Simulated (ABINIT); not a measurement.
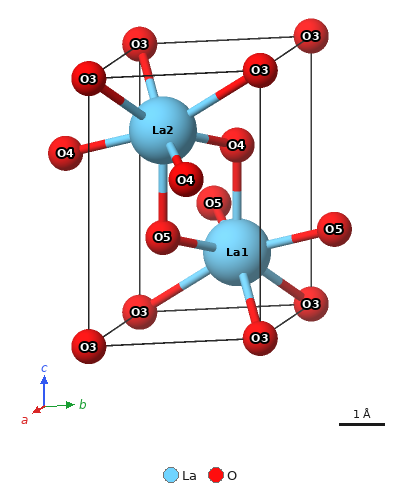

**Figure 1.** The structure (ball-and-stick view of the cell of the calculation, seen slightly off an axis; bonded neighbours outside the cell are drawn too; atoms are numbered from 1 in the order of the input). An atom can appear more than once, as a periodic image.

## Run report: La$_{2}$O$_{3}$, single-point calculation

The run: single-point calculation of La$_{2}$O$_{3}$ (P-3m1, 5 atoms in the cell). Method and program: Kohn-Sham DFT of a periodic cell, LDA, JTH PAW LDA v2.0, no spin polarisation (ABINIT 10.8.3).

The structure derives from a Materials Project entry.

### Input file
```
# Pseudopotentials
pp_dirpath "./"
pseudos "La.LDA_PW-JTH.xml, O.LDA_PW-JTH.xml"

# Structure
acell 7.4280936462 7.4280936462 11.5499182392
rprim
     1.0000000000     0.0000000000     0.0000000000
    -0.5000000000     0.8660254038     0.0000000000
     0.0000000000     0.0000000000     1.0000000000
ntypat 2
znucl 57 8
natom 5
typat 1 1 2 2 2
xred
     0.3333333333     0.6666666667     0.2462356800
     0.6666666667     0.3333333333     0.7537643200
     0.0000000000     0.0000000000     0.0000000000
     0.3333333333     0.6666666667     0.6458906500
     0.6666666667     0.3333333333     0.3541093500

# Plane-wave basis
ecut 19.0
pawecutdg 38.0

# k points
kptopt 1
ngkpt 6 6 4
nshiftk 1
shiftk 0.0 0.0 0.0

# Exchange and correlation
ixc 7

# Bands and occupations
nband 27
occopt 3
tsmear 0.00183747

# SCF cycle
nstep 100
tolvrs 1.0e-9

# Output
iomode 3
prtwf 0
prtden 0
prteig 0
prtebands 0
enunit 1
```

Run as:
```bash
abinit run.abi > log 2>&1
```

### Log
```
.Version 10.8.3 of ABINIT
 Symmetries : space group P-3 m 1 (#164); Bravais hP (primitive hexag.)
================================================================================
 Values of the parameters that define the memory need of the present run
     intxc =       0    ionmov =       0      iscf =      17    lmnmax =      32
     lnmax =       8     mgfft =      48  mpssoang =       4    mqgrid =    3206
     natom =       5  nloc_mem =       2    nspden =       1   nspinor =       1
    nsppol =       1      nsym =      12    n1xccc =       1    ntypat =       2
    occopt =       3   xclevel =       1
       mpw =        2214          nfft =       43200          nkpt =          24
 PAW method is used; the additional fine FFT grid is defined by:
   mgfftf=        72    nfftf =    145800
================================================================================
================================================================================

--------------------------------------------------------------------------------
------------- Echo of variables that govern the present computation ------------
--------------------------------------------------------------------------------
 -outvars: echo values of preprocessed input variables --------
            acell      7.4280936462E+00  7.4280936462E+00  1.1549918239E+01 Bohr
              amu      1.38905500E+02  1.59994000E+01
             ecut      1.90000000E+01 Hartree
           enunit           1
              ixc           7
         kptrlatt        6    0    0      0    6    0      0    0    4
          kptrlen      4.45685619E+01
            natom           5
            nband          27
            ngfft          30      30      48
          ngfftdg          45      45      72
             nkpt          24
            nstep         100
             nsym          12
           ntypat           2
           occopt           3
        pawecutdg      3.80000000E+01 Hartree
           prtden           0
        prtebands           0
           prteig           0
            prtwf           0
            rprim      1.0000000000E+00  0.0000000000E+00  0.0000000000E+00
                      -5.0000000000E-01  8.6602540380E-01  0.0000000000E+00
                       0.0000000000E+00  0.0000000000E+00  1.0000000000E+00
          spgroup         164
           tolvrs      1.00000000E-09
           tsmear      1.83747000E-03 Hartree
            typat      1  1  2  2  2
           useylm           1
           xangst     -1.0633377011E-16  2.2694356645E+00  1.5049810301E+00
                       1.9653889377E+00  1.1347178323E+00  4.6069724857E+00
                       7.2734001698E-17  0.0000000000E+00  0.0000000000E+00
                      -1.0633377011E-16  2.2694356645E+00  3.9476536291E+00
                       1.9653889377E+00  1.1347178323E+00  2.1642998867E+00
            xcart     -2.0094170344E-16  4.2886118663E+00  2.8440019716E+00
                       3.7140468231E+00  2.1443059331E+00  8.7059162676E+00
                       1.3744734325E-16  0.0000000000E+00  0.0000000000E+00
                      -2.0094170344E-16  4.2886118663E+00  7.4599841990E+00
                       3.7140468231E+00  2.1443059331E+00  4.0899340402E+00
             xred      3.3333333333E-01  6.6666666667E-01  2.4623568000E-01
                       6.6666666667E-01  3.3333333333E-01  7.5376432000E-01
                       1.8503717077E-17  0.0000000000E+00  0.0000000000E+00
                       3.3333333333E-01  6.6666666667E-01  6.4589065000E-01
                       6.6666666667E-01  3.3333333333E-01  3.5410935000E-01
            znucl       57.00000    8.00000

================================================================================

 chkinp: Checking input parameters for consistency.

================================================================================
== DATASET  1 ==================================================================

--- !DatasetInfo
iteration_state: {dtset: 1, }
dimensions: {natom: 5, nkpt: 24, mband: 27, nsppol: 1, nspinor: 1, nspden: 1, mpw: 2214, }
cutoff_energies: {ecut:  19.0, pawecutdg:  38.0, }
electrons: {nelect:   4.00000000E+01, charge:   0.00000000E+00, occopt:   3.00000000E+00, tsmear:   1.83747000E-03, }
meta: {optdriver: 0, ionmov: 0, optcell: 0, iscf: 17, paral_kgb: 0, }
...

 Exchange-correlation functional for the present dataset will be:
  LDA: Perdew-Wang 92 LSD fit to Ceperley-Alder data - ixc=7
  J.P.Perdew and Y.Wang, PRB 45, 13244 (1992)

 Real(R)+Recip(G) space primitive vectors, cartesian coordinates (Bohr,Bohr^-1):
 R(1)=  7.4280936  0.0000000  0.0000000  G(1)=  0.1346240  0.0777252  0.0000000
 R(2)= -3.7140468  6.4329178  0.0000000  G(2)=  0.0000000  0.1554505  0.0000000
 R(3)=  0.0000000  0.0000000 11.5499182  G(3)=  0.0000000  0.0000000  0.0865807
 Unit cell volume ucvol=  5.5190494E+02 bohr^3
 Angles (23,13,12)=  9.00000000E+01  9.00000000E+01  1.20000000E+02 degrees

 Coarse grid specifications (used for wave-functions):

 getcut: wavevector=  0.0000  0.0000  0.0000  ngfft=  30  30  48
         ecut(hartree)=     19.000   => boxcut(ratio)=   2.05979

 Fine grid specifications (used for densities):

 getcut: wavevector=  0.0000  0.0000  0.0000  ngfft=  45  45  72
         ecut(hartree)=     38.000   => boxcut(ratio)=   2.13461

--- Pseudopotential description ------------------------------------------------
- pspini: atom type   1  psp file is ./La.LDA_PW-JTH.xml
 Pseudopotential format is: paw10
 basis_size (lnmax)=  8 (lmn_size= 32), orbitals=   0   0   1   1   2   2   3   3
 Spheres core radius: rc_sph= 2.51647158
 Shapefunction is SIN type: shapef(r)=[sin(pi*r/rshp)/(pi*r/rshp)]**2
 Radius for shape functions =  1.95079210
 Compensation charge density is not taken into account in XC energy/potential

- pspini: atom type   2  psp file is ./O.LDA_PW-JTH.xml
 Pseudopotential format is: paw10
 basis_size (lnmax)=  4 (lmn_size=  8), orbitals=   0   0   1   1
 Spheres core radius: rc_sph= 1.41465230
 Shapefunction is SIN type: shapef(r)=[sin(pi*r/rshp)/(pi*r/rshp)]**2
 Radius for shape functions =  1.20231231
 Compensation charge density is not taken into account in XC energy/potential

   5.65412909E+03                                ecore*ucvol(ha*bohr**3)
--------------------------------------------------------------------------------

================================================================================

--- !BeginCycle
iteration_state: {dtset: 1, }
solver: {iscf: 17, nstep: 100, nline: 4, wfoptalg: 10, }
tolerances: {tolvrs: 1.00E-09, }
...

     iter   Etot(hartree)      deltaE(h)  residm     nres2
 ETOT  1  -113.14544443236    -1.131E+02 4.908E-01 4.242E+01
 ETOT  2  -113.24880309323    -1.034E-01 6.985E-03 2.906E+01
 ETOT  3  -113.21318091014     3.562E-02 5.380E-03 1.377E+00
 ETOT  4  -113.21355719711    -3.763E-04 3.341E-03 1.354E+00
 ETOT  5  -113.21089653933     2.661E-03 1.770E-03 7.903E-02
 ETOT  6  -113.21098347191    -8.693E-05 7.865E-04 3.385E-02
 ETOT  7  -113.21091833076     6.514E-05 3.441E-04 2.981E-03
 ETOT  8  -113.21091415712     4.174E-06 2.375E-04 1.108E-04
 ETOT  9  -113.21091484551    -6.884E-07 5.845E-04 2.070E-04
 ETOT 10  -113.21091447295     3.726E-07 1.079E-03 1.392E-05
 ETOT 11  -113.21091446486     8.085E-09 4.062E-04 3.820E-06
 ETOT 12  -113.21091445687     7.989E-09 1.751E-04 2.338E-07
 ETOT 13  -113.21091445603     8.490E-10 1.130E-04 3.594E-08
 ETOT 14  -113.21091445624    -2.146E-10 1.363E-04 3.102E-08
 ETOT 15  -113.21091445618     6.047E-11 9.288E-05 1.740E-09
 ETOT 16  -113.21091445618    -4.988E-12 8.292E-05 1.584E-09
 ETOT 17  -113.21091445618     1.620E-12 1.001E-04 6.451E-10

 At SCF step   17       nres2   =  6.45E-10 < tolvrs=  1.00E-09 =>converged.

 Cartesian components of stress tensor (hartree/bohr^3)
  sigma(1 1)=  2.00921616E-04  sigma(3 2)=  0.00000000E+00
  sigma(2 2)=  2.00921615E-04  sigma(3 1)=  0.00000000E+00
  sigma(3 3)=  1.90847262E-04  sigma(2 1)=  0.00000000E+00

--- !ResultsGS
iteration_state: {dtset: 1, }
comment   : Summary of ground state results
lattice_vectors:
- [  7.4280936,   0.0000000,   0.0000000, ]
- [ -3.7140468,   6.4329178,   0.0000000, ]
- [  0.0000000,   0.0000000,  11.5499182, ]
lattice_lengths: [   7.42809,    7.42809,   11.54992, ]
lattice_angles: [ 90.000,  90.000, 120.000, ] # degrees, (23, 13, 12)
lattice_volume:   5.5190494E+02
convergence: {deltae:  1.620E-12, res2:  6.451E-10, residm:  1.001E-04, diffor: null, }
etotal    :  -1.13210914E+02
entropy   :   0.00000000E+00
fermie    :   1.71797305E-01
cartesian_stress_tensor: # hartree/bohr^3
- [  2.00921616E-04,   0.00000000E+00,   0.00000000E+00, ]
- [  0.00000000E+00,   2.00921615E-04,   0.00000000E+00, ]
- [  0.00000000E+00,   0.00000000E+00,   1.90847262E-04, ]
pressure_GPa:  -5.8125E+00
xred      :
- [  3.3333E-01,   6.6667E-01,   2.4624E-01, La]
- [  6.6667E-01,   3.3333E-01,   7.5376E-01, La]
- [  1.8504E-17,   0.0000E+00,   0.0000E+00,  O]
- [  3.3333E-01,   6.6667E-01,   6.4589E-01,  O]
- [  6.6667E-01,   3.3333E-01,   3.5411E-01,  O]
cartesian_forces: # hartree/bohr
- [  5.21992493E-28,  -3.68344174E-28,   1.86381659E-03, ]
- [ -4.92992910E-28,  -6.19487930E-28,  -1.86381659E-03, ]
- [ -2.02997081E-28,   2.17657921E-28,  -0.00000000E+00, ]
- [ -2.02997081E-28,  -4.52058760E-28,  -4.58717866E-04, ]
- [  3.76994578E-28,   1.22223294E-27,   4.58717866E-04, ]
force_length_stats: {min:   2.97628603E-28, max:   1.86381659E-03, mean:   9.29013782E-04, }
...

 Integrated electronic density in atomic spheres:
 ------------------------------------------------
 Atom  Sphere_radius  Integrated_density
    1        2.51647          7.96667966
    2        2.51647          7.96667966
    3        1.41465          4.46817750
    4        1.41465          4.53883104
    5        1.41465          4.53883104

================================================================================

 ----iterations are completed or convergence reached----

 Mean square residual over all n,k,spin=   57.784E-08; max=  10.005E-05
 reduced coordinates (array xred) for    5 atoms
       0.333333333333      0.666666666667      0.246235680000
       0.666666666667      0.333333333333      0.753764320000
       0.000000000000      0.000000000000      0.000000000000
       0.333333333333      0.666666666667      0.645890650000
       0.666666666667      0.333333333333      0.354109350000
 rms dE/dt=  8.0951E-03; max dE/dt=  2.1527E-02; dE/dt below (all hartree)
    1      -0.000000000000      0.000000000000     -0.021526929205
    2       0.000000000000      0.000000000000      0.021526929205
    3       0.000000000000      0.000000000000      0.000000000000
    4       0.000000000000      0.000000000000      0.005298153849
    5      -0.000000000000     -0.000000000000     -0.005298153849

 cartesian coordinates (angstrom) at end:
    1     -0.00000000000000     2.26943566450203     1.50498103009907
    2      1.96538893767786     1.13471783225102     4.60697248573206
    3      0.00000000000000     0.00000000000000     0.00000000000000
    4     -0.00000000000000     2.26943566450203     3.94765362910995
    5      1.96538893767786     1.13471783225102     2.16429988672117

 cartesian forces (hartree/bohr) at end:
    1      0.00000000000000    -0.00000000000000     0.00186381658806
    2     -0.00000000000000    -0.00000000000000    -0.00186381658806
    3     -0.00000000000000     0.00000000000000    -0.00000000000000
    4     -0.00000000000000    -0.00000000000000    -0.00045871786617
    5      0.00000000000000     0.00000000000000     0.00045871786617
 frms,max,avg= 7.0087891E-04 1.8638166E-03   0.000E+00  0.000E+00  0.000E+00 h/b

 cartesian forces (eV/Angstrom) at end:
    1      0.00000000000000    -0.00000000000000     0.09584130241988
    2     -0.00000000000000    -0.00000000000000    -0.09584130241988
    3     -0.00000000000000     0.00000000000000    -0.00000000000000
    4     -0.00000000000000    -0.00000000000000    -0.02358822108303
    5      0.00000000000000     0.00000000000000     0.02358822108303
 frms,max,avg= 3.6040643E-02 9.5841302E-02   0.000E+00  0.000E+00  0.000E+00 e/A
 length scales=  7.428093646200  7.428093646200 11.549918239200 bohr
              =  3.930777875356  3.930777875356  6.111953515831 angstroms
 Fermi (or HOMO) energy (eV) =   4.67484   Average Vxc (eV)= -11.25538
 Eigenvalues (   eV  ) for nkpt=  24  k points:
 kpt#   1, nband= 27, wtk=  0.00694, kpt=  0.0000  0.0000  0.0000 (reduced coord)
 -27.29488  -27.04857  -14.25377  -12.89202  -12.49316  -10.70970  -10.70970  -10.46753
 -10.46753  -10.35486   -9.51686    0.06118    0.06118    0.26231    0.26231    0.38156
   0.76544    2.08086    2.08086    2.35094    6.62358    6.99506    6.99506    7.51177
   7.80224    7.80227    7.81057
 prteigrs : prtvol=0 or 1, do not print more k-points.

--- !EnergyTerms
iteration_state     : {dtset: 1, }
comment             : Components of total free energy in Hartree
kinetic             :  4.21274314165394E+01
hartree             :  1.96508502965918E+01
xc                  : -2.96545967477371E+01
Ewald energy        : -9.79164539215112E+01
psp_core            :  1.02447517087854E+01
local_psp           : -6.32427132195670E+01
PAW spherical_terms :  5.57981519485089E+00
internal            : -1.13210915272048E+02
'-kT*entropy'       :  3.13318366511769E-15
total_energy        : -1.13210915272048E+02
total_energy_eV     : -3.08062594272872E+03
...

--- !EnergyTermsDC
iteration_state     : {dtset: 1, }
comment             : '"Double-counting" decomposition of free energy'
band_energy         : -1.07700907163298E+01
Ewald energy        : -9.79164539215112E+01
psp_core            :  1.02447517087854E+01
xc_dc               : -2.08983551697420E+01
PAW spherical_terms :  6.12923364261504E+00
internal            : -1.13210914456183E+02
'-kT*entropy'       :  3.13318366511769E-15
total_energy_dc     : -1.13210914456183E+02
total_energy_dc_eV  : -3.08062592052790E+03
...

--- !EnergyTermsWithPAWCore
iteration_state     : {dtset: 1, }
comment             : 'Components of total free energy, including PAW core contributions'
Total energy        : -1.71989963600045E+04
Total energy DC     : -1.71989963591886E+04
Total energy (eV)   : -4.68008532995303E+05
Total energy DC (eV): -4.68008532973102E+05
...

 Cartesian components of stress tensor (hartree/bohr^3)
  sigma(1 1)=  2.00921616E-04  sigma(3 2)=  0.00000000E+00
  sigma(2 2)=  2.00921615E-04  sigma(3 1)=  0.00000000E+00
  sigma(3 3)=  1.90847262E-04  sigma(2 1)=  0.00000000E+00

-Cartesian components of stress tensor (GPa)         [Pressure= -5.8125E+00 GPa]
- sigma(1 1)=  5.91131803E+00  sigma(3 2)=  0.00000000E+00
- sigma(2 2)=  5.91131801E+00  sigma(3 1)=  0.00000000E+00
- sigma(3 3)=  5.61492029E+00  sigma(2 1)=  0.00000000E+00

== END DATASET(S) ==============================================================
================================================================================

 -outvars: echo values of variables after computation  --------
            acell      7.4280936462E+00  7.4280936462E+00  1.1549918239E+01 Bohr
           etotal     -1.1321091446E+02
            fcart      5.2199249310E-28 -3.6834417449E-28  1.8638165881E-03
                      -4.9299291015E-28 -6.1948792982E-28 -1.8638165881E-03
                      -2.0299708065E-28  2.1765792129E-28 -0.0000000000E+00
                      -2.0299708065E-28 -4.5205875960E-28 -4.5871786617E-04
                       3.7699457835E-28  1.2222329426E-27  4.5871786617E-04
            rprim      1.0000000000E+00  0.0000000000E+00  0.0000000000E+00
                      -5.0000000000E-01  8.6602540380E-01  0.0000000000E+00
                       0.0000000000E+00  0.0000000000E+00  1.0000000000E+00
           strten      2.0092161602E-04  2.0092161534E-04  1.9084726154E-04
                       0.0000000000E+00  0.0000000000E+00  0.0000000000E+00
           xangst     -1.0633377011E-16  2.2694356645E+00  1.5049810301E+00
                       1.9653889377E+00  1.1347178323E+00  4.6069724857E+00
                       7.2734001698E-17  0.0000000000E+00  0.0000000000E+00
                      -1.0633377011E-16  2.2694356645E+00  3.9476536291E+00
                       1.9653889377E+00  1.1347178323E+00  2.1642998867E+00
             xred      3.3333333333E-01  6.6666666667E-01  2.4623568000E-01
                       6.6666666667E-01  3.3333333333E-01  7.5376432000E-01
                       1.8503717077E-17  0.0000000000E+00  0.0000000000E+00
                       3.3333333333E-01  6.6666666667E-01  6.4589065000E-01
                       6.6666666667E-01  3.3333333333E-01  3.5410935000E-01
 Calculation completed.
```

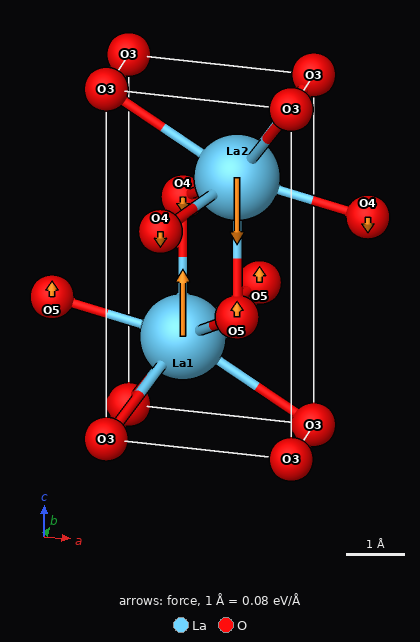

**Figure 2.** Forces on the atoms as orange arrows (ball-and-stick view of the cell of the calculation, seen at an oblique angle; bonded neighbours outside the cell are drawn too; atoms are numbered from 1 in the order of the input). The largest act on La1, La2 (0.10 eV/Å). The geometry is not a stationary point of this energy.

### Results in brief

```tsv
quantity	value
outcome	converged
space group (tolerance 0.01 Å)	P-3m1 (164)
electrons treated	40
free energy	−3080.6259 eV
Fermi energy	4.675 eV
gap on the k-point mesh	3.73 eV
pressure	−5.81 GPa
largest force (length of the vector)	0.096 eV/Å
hardware	1 thread of Arm Neoverse V2, 24 GiB of memory available, shared host
wall time	69 s
peak memory	0.16 GiB
```

The cell is under a tension of 5.8 GPa at this level, so it is not at its volume of zero pressure.
